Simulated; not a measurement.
The coordinates of a crystal:

```yaml
crystal:
  lattice:
    - [7.73375, 0.00000, 0.00000]
    - [0.00000, 7.73375, 0.00000]
    - [0.00000, 0.00000, 24.37008]
  atoms:
    - { symbol: In, position: [0.25000, 0.25000, 0.33278] }
    - { symbol: In, position: [0.25000, 0.75000, 0.33278] }
    - { symbol: In, position: [0.75000, 0.25000, 0.33278] }
    - { symbol: In, position: [0.75000, 0.75000, 0.33278] }
    - { symbol: P, position: [0.50000, 0.50000, 0.33278] }
    - { symbol: P, position: [0.50000, 0.00000, 0.33278] }
    - { symbol: P, position: [0.00000, 0.50000, 0.33278] }
    - { symbol: P, position: [0.00000, 0.00000, 0.33278] }
    - { symbol: In, position: [0.50080, 0.49936, 0.44549] }
    - { symbol: In, position: [0.49943, 0.99967, 0.44605] }
    - { symbol: In, position: [0.00053, 0.50063, 0.44607] }
    - { symbol: In, position: [0.00042, 0.99965, 0.44562] }
    - { symbol: P, position: [0.75183, 0.75167, 0.44444] }
    - { symbol: P, position: [0.75204, 0.24819, 0.44477] }
    - { symbol: P, position: [0.24889, 0.75122, 0.44423] }
    - { symbol: P, position: [0.24840, 0.24833, 0.44446] }
    - { symbol: In, position: [0.74980, 0.75123, 0.55502] }
    - { symbol: In, position: [0.74932, 0.25072, 0.55513] }
    - { symbol: In, position: [0.25179, 0.74832, 0.55608] }
    - { symbol: In, position: [0.24877, 0.25026, 0.55506] }
    - { symbol: P, position: [0.98921, 0.00971, 0.56316] }
    - { symbol: P, position: [0.00710, 0.50809, 0.55913] }
    - { symbol: P, position: [0.49098, 0.99397, 0.55904] }
    - { symbol: P, position: [0.50726, 0.49389, 0.55800] }
    - { symbol: F, position: [0.15432, 0.84599, 0.66722] }
    - { symbol: H, position: [0.08357, 0.91617, 0.64345] }
```

What crystal do these data define?

The stoichiometry is In$_{12}$P$_{12}$HF. Content of the cell: 12 In, 12 P, 1 H, 1 F (Z = 1). The F atoms are each bonded to one H at 0.96 Å. The H atoms are each bonded to one F at 0.96 Å.

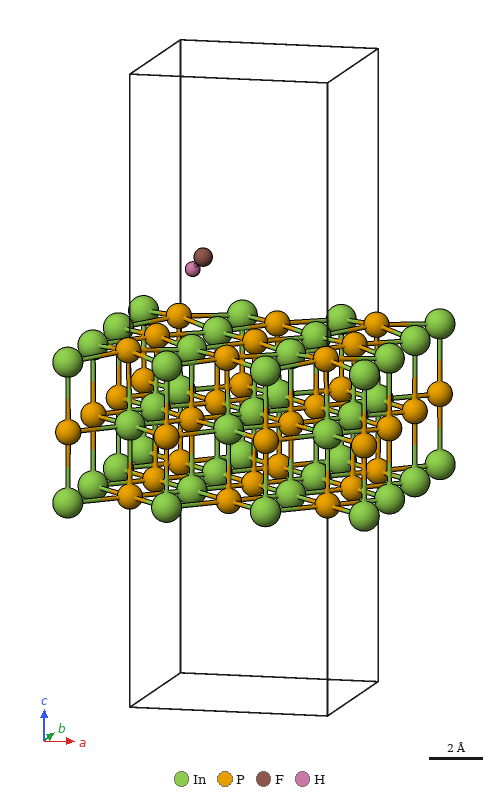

This ball-and-stick model is shown slightly off an axis. The wireframe shows the simulation cell. Atoms of adjacent cells appear where they bond to atoms in the box.

The starting point was a structure as deposited in the Crystallography Open Database, from which, or from its relaxed cell, a slab was cut and an adsorbate added. The atoms were relaxed in a fixed cell with DFT PBE+D3(BJ), scalar-relativistic, plane waves, PAW, but for eight held in place.

Run time: the PBE+D3(BJ) relaxation behind this (26 atoms in its input) needed 11 min of wall time on 4 threads of Intel Xeon Platinum 8375C (Ice Lake), with a peak memory of 4 GiB. Launch command: `dft run input.yaml --threads 4 --pin off --max-ram 10240MiB --backend cpu --events-out ev --progress --plain --runs-dir out`. The host was shared, and the program was a development build.
